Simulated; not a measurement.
A structure file:

```yaml
crystal:
  lattice:
    - [-1.95223, -3.38135, 0.00000]
    - [1.95223, -3.38135, 0.00000]
    - [-0.19522, -0.33814, 12.90157]
  atoms:
    - { symbol: Si, position: [0.08129, 0.00000, 0.18711] }
    - { symbol: Si, position: [0.03129, 0.00000, 0.68711] }
    - { symbol: Si, position: [0.33962, 0.33333, 0.93711] }
    - { symbol: Si, position: [0.38962, 0.33333, 0.43711] }
    - { symbol: Ge, position: [0.00000, 0.00000, 0.00000] }
    - { symbol: Ge, position: [0.05000, 0.00000, 0.50000] }
    - { symbol: Ge, position: [0.35833, 0.33333, 0.75000] }
    - { symbol: Ge, position: [0.40833, 0.33333, 0.25000] }
```

### Characterise the structure given above.

Chemical formula SiGe. No symmetry beyond translations is left (P1). It is a distorted form of a primitive hexagonal structure, space group P6_3mc (No. 186) within 0.45 Å: wurtzite. Cell content: 4 Si, 4 Ge, that is 4 formula units. Si is coordinated by four Ge in a distorted tetrahedral arrangement at 2.40 to 2.45 Å. The coordination shell of Ge holds four Si in a distorted tetrahedral arrangement at 2.40 to 2.45 Å. The bonds build a three-dimensional framework.

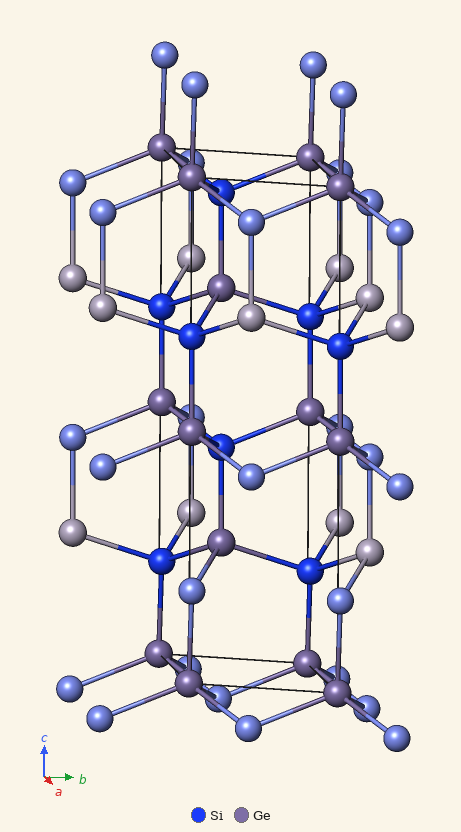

We look at a ball-and-stick model of the crystal slightly off an axis. The parallelepiped is the unit cell. The first bonded neighbours in the surrounding cells are also shown, in fainter colours. Colours: silicon blue, germanium purple.

It goes back to a structure listed in the Materials Project. The cell was then strained or its atoms displaced on purpose. It was run through an electronic-structure code as a DFT input.

Cost: the r2SCAN single point behind this (8 atoms in its input) took 34 s of wall time on 2 threads of Intel Xeon Platinum 8488C (Sapphire Rapids), with a peak memory of 1 GiB. Command: `dft run input.yaml --threads 2 --pin off --max-ram 5120MiB --backend cpu --events-out ev --progress --plain --runs-dir out`. The host was shared, so the time is rough. The program was a development build.
